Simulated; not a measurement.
Mn3GeN

Input

```
crystal:
  lattice:
    - [-2.620878, 2.620878, 4.06328]
    - [2.620878, -2.620878, 4.06328]
    - [2.620878, 2.620878, -4.06328]
  atoms:
    - { symbol: Mn, position: [0.6862805, 0.1862805, 0.872561], spin: 5.0 }
    - { symbol: Mn, position: [0.3137195, 0.8137195, 0.127439], spin: 5.0 }
    - { symbol: Mn, position: [0.1862805, 0.3137195, 0.5], spin: 5.0 }
    - { symbol: Mn, position: [0.8137195, 0.6862805, 0.5], spin: 5.0 }
    - { symbol: Mn, position: [0.25, 0.25, 0.0], spin: 5.0 }
    - { symbol: Mn, position: [0.75, 0.75, 0.0], spin: 5.0 }
    - { symbol: Ge, position: [0.75, 0.25, 0.5] }
    - { symbol: Ge, position: [0.25, 0.75, 0.5] }
    - { symbol: "N", position: [0.0, 0.0, 0.0] }
    - { symbol: "N", position: [0.5, 0.5, 0.0] }
basis:
  ecutwfc: 420
kpoints:
  mp_grid: { grid: [10, 10, 10] }
hamiltonian:
  xc: pbe
scf:
  occupations: { method: gaussian, width: 0.1 }
  lower_state_search: "off"
output:
  forces: true
  stress: true
  eigenvalues: true
  populations: true
  write_density: true
  write_potential: true
  elf: true
  volumetric_format: npy
magnetization:
  spin_polarized: true
```

Launched as:

```sh
dft run input.yaml --threads 2 --pin off --max-ram 5120MiB --backend cpu --events-out ev --progress --plain --runs-dir out
```

Below, planes, directions and counts refer to the conventional cell (a = 5.24 Å, b = 5.24 Å, c = 8.13 Å, α = 90.00°, β = 90.00°, γ = 90.00°).

Space group I4/mcm; a structure from a database of computed crystals, not necessarily the ambient phase; spin-polarised.

All numbers below come from an electronic-structure code, DFT PBE, scalar-relativistic, plane waves, PAW.

The density is the valence pseudo-density of a PAW calculation; it isn't the true density close to the nuclei.

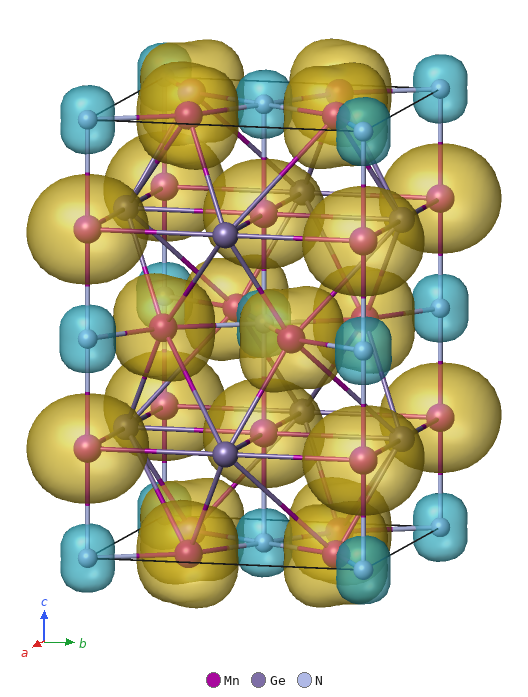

Figure 1. Isosurfaces of the spin density (up minus down) at +0.05 (yellow) and −0.05 e/Å³ (cyan), seen slightly off an axis. Sticks mark near contacts.

Describe the spin distribution.

Answer. The spin density sits on Mn: +2.2 μB (×4) and +1.4 μB (×8) in one cell of 20 atoms, with smaller moments on Ge (up to −0.11 μB) and N (up to −0.10 μB): parallel moments (a ferromagnetic arrangement) in this solution. The cell of the calculation (10 atoms) carries 10.8 μB of net spin moment.

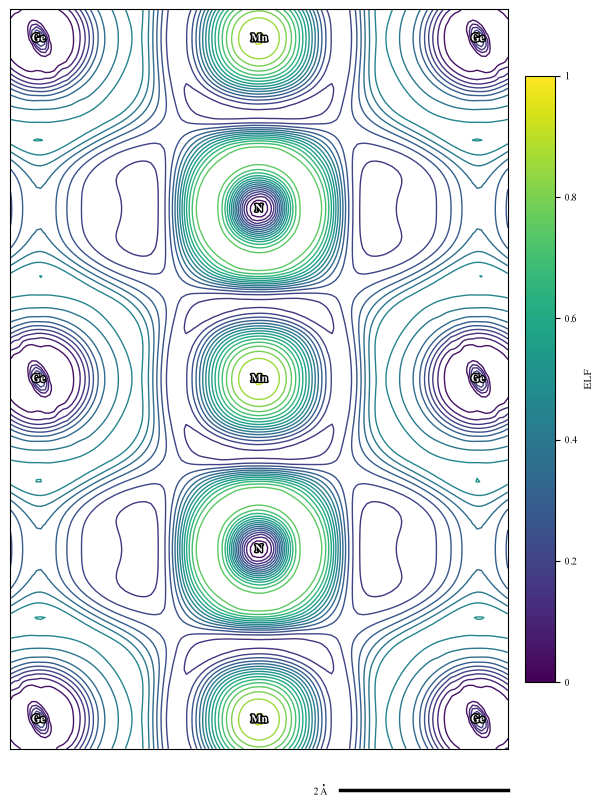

Figure 2. ELF on the (100) plane of the conventional cell.

What does the map show?

Answer. The plane passes through Mn, Ge and N nuclei. Mn–N (2.03 Å): the ELF peaks at about 0.80 in the valence shell of N, 0.6 Å from its nucleus, and is about 0.20 at the midpoint (no shared electron pair shows on this line). Mn–Ge (2.62 Å): the ELF is about 0.40 at the midpoint. The features right at Mn lie inside the PAW spheres, where the map follows smoothed inner orbitals and isn't to be read closely.

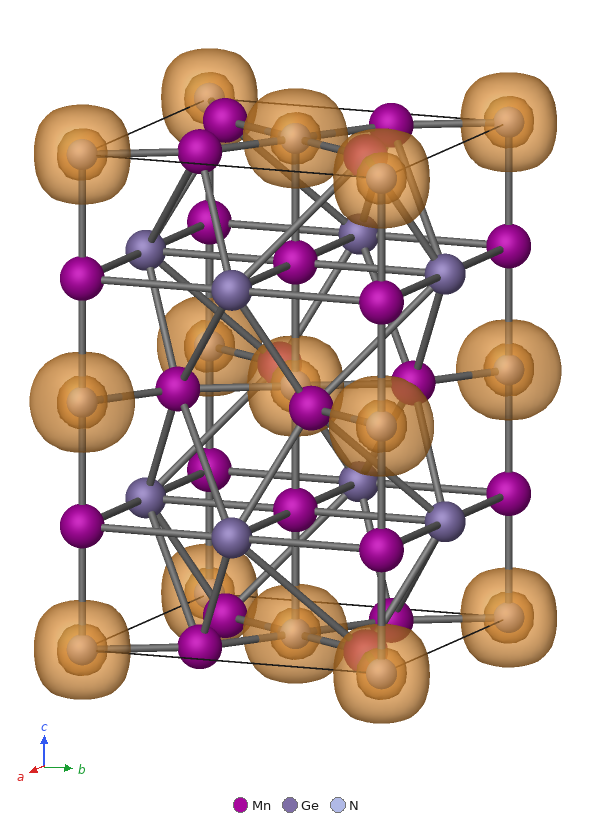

Figure 3. Isosurface of the ELF at 0.65 (orange), seen slightly off an axis. Only the valence region is drawn (cores and ρ < 0.01 e/Å³ removed). Sticks mark near contacts.

Identify the bonds, lone pairs and shells in this picture.

Answer. The ELF exceeds this value in four regions wrapped around N (the valence shell of each), counted in one cell of 20 atoms. Regions shared between cells count once. Profiles from the grid: Mn–N (1.91 Å): the ELF peaks at about 0.80 in the valence shell of N, 0.6 Å from its nucleus, and is about 0.25 at the midpoint: no shared electron pair shows on this line. Mn–Ge (2.46 Å): the ELF is about 0.40 at the midpoint.

Does the calculation give a band gap?

Answer. It has no gap at the Fermi level in this calculation; for some compounds with open d or f shells that is a failure of the functional, or of the magnetic order tried, and not a property.

Timing: the PBE single point behind this (10 atoms in its input) took 2.5 min of wall time on 2 threads of Arm Neoverse V1, with a peak memory of 1.5 GiB. The host was shared, so the time is rough. The program was a development build.
